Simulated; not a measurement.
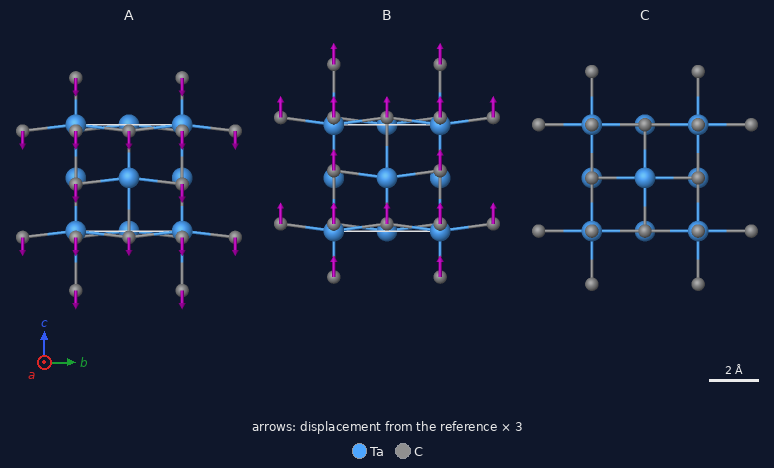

Energy scan for a crystal of Ta4C3 (Pm-3m), in which the whole C sublattice is shifted rigidly, towards the nearest copy of atom 2 (Ta) at 2.212 Å, all else fixed. A ball-and-stick model of the cell of the calculation, seen along the a axis. Purple arrows: displacements from the reference.

Computed with an electronic-structure code, DFT r2SCAN, scalar-relativistic, plane waves, PAW. (plane-wave cutoff 500 eV; k-point mesh 10 × 10 × 10; occupations gaussian; smearing width 0.15 eV; no spin polarisation). Energies (free energies at the smearing named) are counted from the relaxed crystal.

Question: Rank the frames from lowest to highest energy.

Answer: Lowest first: C (the displacement 0.00 Å, 0 meV/cell), A (the displacement 0.2625 Å, 1415 meV/cell), B (the displacement −0.30 Å, 1891 meV/cell). Over the whole scan: of the computed points the lowest is at the displacement 0.00 Å, 0 meV/cell. At the ends of the scan the energy is 1891 meV/cell (−0.30 Å) and 1891 meV/cell (0.30 Å). A fit over the points gives a curvature at zero of about 39 eV/Å² per cell. The well is symmetric. At the highest point the shortest interatomic distance is 1.91 Å, against 2.21 Å in the reference. The distortion takes the space group from Pm-3m to P4mm.

Run times: 9 of the runs behind this (r2SCAN single point; inputs of 7 atoms) took 7.9 to 34 s of wall time each (median 27 s), on 2 threads of virtual AMD Turin (Zen 5). Launch command: `dft run input.yaml --threads 2 --pin off --max-ram 5120MiB --backend cpu --events-out ev --progress --plain --runs-dir out`. The hosts were shared, so the times are rough. The program was a development build.
